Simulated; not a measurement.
AgI: several calculations on one system

## 1. Relaxation

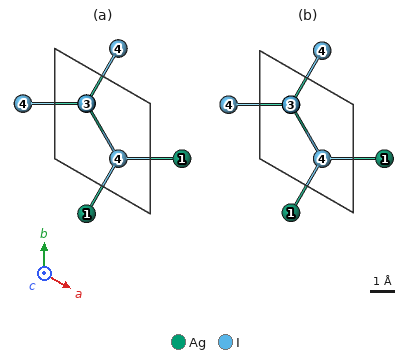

The structure of a crystal of AgI (set up in P6_3mc) before (left) and after (right) a relaxation, at one scale.

A ball-and-stick model of the cell of the calculation, seen along the c axis.

Case: relaxed at 3 GPa.

Level of theory: DFT r2SCAN, scalar-relativistic, plane waves, PAW.

Input file:
```yaml
crystal:
  lattice:
    - [4.6114862536, 0.0, 0.0]
    - [-2.3057431268, 3.9936642448, 0.0]
    - [0.0, 0.0, 7.5155408441]
  atoms:
    - { symbol: Ag, position: [0.3333333333, 0.6666666667, 0.0020184001] }
    - { symbol: Ag, position: [0.6666666667, 0.3333333333, 0.5020184001] }
    - { symbol: I, position: [0.3333333333, 0.6666666667, 0.3778815999] }
    - { symbol: I, position: [0.6666666667, 0.3333333333, 0.8778815999] }
basis:
  ecutwfc: 500
kpoints:
  mp_grid: { grid: [6, 6, 4] }
hamiltonian:
  xc: r2scan
scf:
  occupations: { method: gaussian, width: 0.02 }
output:
  forces: true
  stress: true
  eigenvalues: true
relax:
  adjacent_minimum: "off"
  f_tol: 0.008
  max_steps: 50
  cell: { stress_tol: 0.08, p_target: 3.0 }
```

Run as
```bash
dft run input.yaml --threads 1 --pin off --max-ram 2560MiB --backend cpu --events-out ev --progress --plain --runs-dir out
```

Describe what moved and what it gained.

Answer. The energy rises by 21.5 meV per atom in 3 accepted moves (4 points after the start). With the target pressure of 3 GPa, the enthalpy E + pV changes by −13.1 meV per atom. The largest force component goes from 0.0036 to 0.0069 eV/Å. Pressure: 0.87 GPa at the start and 2.98 GPa at the end. At 1 point the geometry stayed and the basis and grid were re-selected for the new cell (energy shift of 0.3 meV per atom at most each time). The largest moves relative to the cell, 0.005 Å, are those of Ag1, Ag2, I3 and I4. I3 goes along −c. Largest moves by element: I 0.005 Å, Ag 0.005 Å. The volume changes by −5.3 %, with a = b 4.611 → 4.522 Å (−1.9 %), c 7.516 → 7.399 Å (−1.5 %). Among the contacts that change: Ag1–I3 2.825 → 2.772 Å. The space group stays P6_3mc (No. 186).

## 2. Relaxation

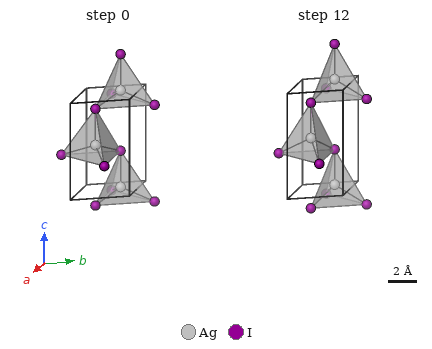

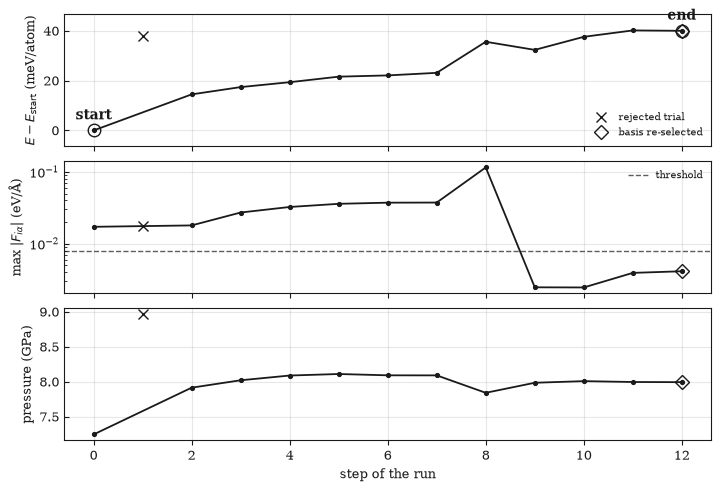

First and last geometry of a relaxation of crystalline AgI (set up in P6_3mc), with the history of the run. The picture is a polyhedral view of the cell of the calculation, seen slightly off an axis.

Case: relaxed at 8 GPa.

Method: DFT r2SCAN, scalar-relativistic, plane waves, PAW.

Input file:
```yaml
crystal:
  lattice:
    - [4.4028044418, 0.0, 0.0]
    - [-2.2014022209, 3.8129404945, 0.0]
    - [0.0, 0.0, 7.2046900547]
  atoms:
    - { symbol: Ag, position: [0.3333333333, 0.6666666667, 0.0026667967] }
    - { symbol: Ag, position: [0.6666666667, 0.3333333333, 0.5026667967] }
    - { symbol: I, position: [0.3333333333, 0.6666666667, 0.3772332033] }
    - { symbol: I, position: [0.6666666667, 0.3333333333, 0.8772332033] }
basis:
  ecutwfc: 500
kpoints:
  mp_grid: { grid: [6, 6, 4] }
hamiltonian:
  xc: r2scan
scf:
  occupations: { method: gaussian, width: 0.02 }
output:
  forces: true
  stress: true
  eigenvalues: true
relax:
  adjacent_minimum: "off"
  f_tol: 0.008
  max_steps: 50
  cell: { stress_tol: 0.08, p_target: 8.0 }
```

Run as
```bash
dft run input.yaml --threads 1 --pin off --max-ram 2560MiB --backend cpu --events-out ev --progress --plain --runs-dir out
```

Question: Did the run converge, and what did it change?

Answer: It converged. The energy rises by 40.0 meV per atom in 10 accepted moves (12 points after the start). With the target pressure of 8 GPa, the enthalpy E + pV changes by −6.3 meV per atom. Largest force component: 0.017 eV/Å at the start, 0.0041 eV/Å at the end. Pressure: 7.25 GPa at the start and 7.99 GPa at the end. The line search rejected the trial step at point 1 of the run, counted from 0. The SCF was repeated once at an unchanged geometry on a basis and grid sized afresh for the cell, which shifted the energy by 0.2 meV per atom at most. The largest moves relative to the cell, 0.16 Å, are those of Ag1, Ag2, I3 and I4. I3 goes along −c. Largest moves by element: I 0.16 Å, Ag 0.16 Å. Cell: a = b 4.403 → 4.149 Å (−5.8 %), c 7.205 → 7.863 Å (+9.1 %). Volume −3.1 %. Near-neighbour distances that change, for instance: Ag1–I3 2.699 → 2.627 Å, Ag1–I4 2.698 → 2.728 Å. Bond angles that change, for instance: Ag2–I3–Ag2 109.4° → 99.0°, I4–Ag1–I4 109.4° → 99.0°, Ag1–I3–Ag2 109.6° → 118.6°. The space group stays P6_3mc (No. 186).

```
step  E − E(0), meV/atom  largest force component, eV/Å  pressure, GPa  volume, Å³/atom                      note
   0                0.00                         0.0172           7.25           30.237                          
   1               38.01                         0.0175           8.96           29.477                  rejected
   2               14.49                         0.0180           7.92           29.927                          
   3               17.41                         0.0272           8.02           29.852                          
   4               19.38                         0.0325           8.09           29.806                          
   5               21.60                         0.0360           8.11           29.745                          
   6               22.10                         0.0373           8.09           29.728                          
   7               23.14                         0.0374           8.09           29.700                          
   8               35.62                         0.1153           7.84           29.412                          
   9               32.36                         0.0025           7.99           29.473                          
  10               37.61                         0.0025           8.01           29.362                          
  11               40.17                         0.0039           8.00           29.310                          
  12               40.02                         0.0041           7.99           29.310  same geometry, new basis
```

## 3. Series

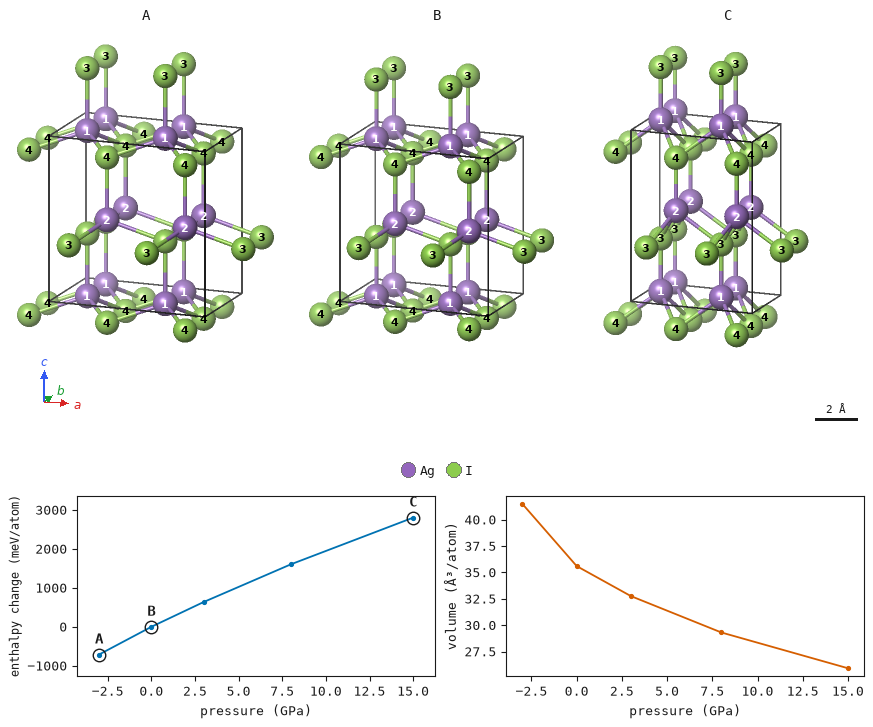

Members of a series of calculations on solid AgI (set up in P6_3mc), marked on the first curve. A ball-and-stick model of the cell of the calculation, repeated to show the pattern, seen slightly off an axis.

Method: DFT r2SCAN, scalar-relativistic, plane waves, PAW. (plane-wave cutoff 500 eV; occupations gaussian; smearing width 0.02 eV; no spin polarisation) The k-mesh is chosen for each cell (6×6×4, 12×12×4).

Q: How does the crystal respond to pressure?

A: The structure is relaxed at several pressures. A (pressure −3.0 GPa): enthalpy change −712 meV/atom, volume 41.49 Å³ per atom. B (pressure 0.0 GPa): enthalpy change 0.0 meV/atom, volume 35.60 Å³ per atom. C (pressure 15.0 GPa): enthalpy change 2803 meV/atom, volume 25.92 Å³ per atom. The rest compares A with C. The drawn cell changes as follows: a = b 9.808 → 7.615 Å (−22.4 %), c 7.968 → 8.258 Å (+3.6 %); the volume changes by −37.5 %. Among the bonded contacts that change: Ag–I 2.998 → 2.542 to 2.711 Å.

Run times: 5 of the runs behind this (inputs of 4 atoms) took 78 s to 5.8 min of wall time each (median 1.7 min), on one thread of Arm Neoverse V2. Of these: r2SCAN cell relaxation, 78 s. The hosts were shared, and the program was a development build.
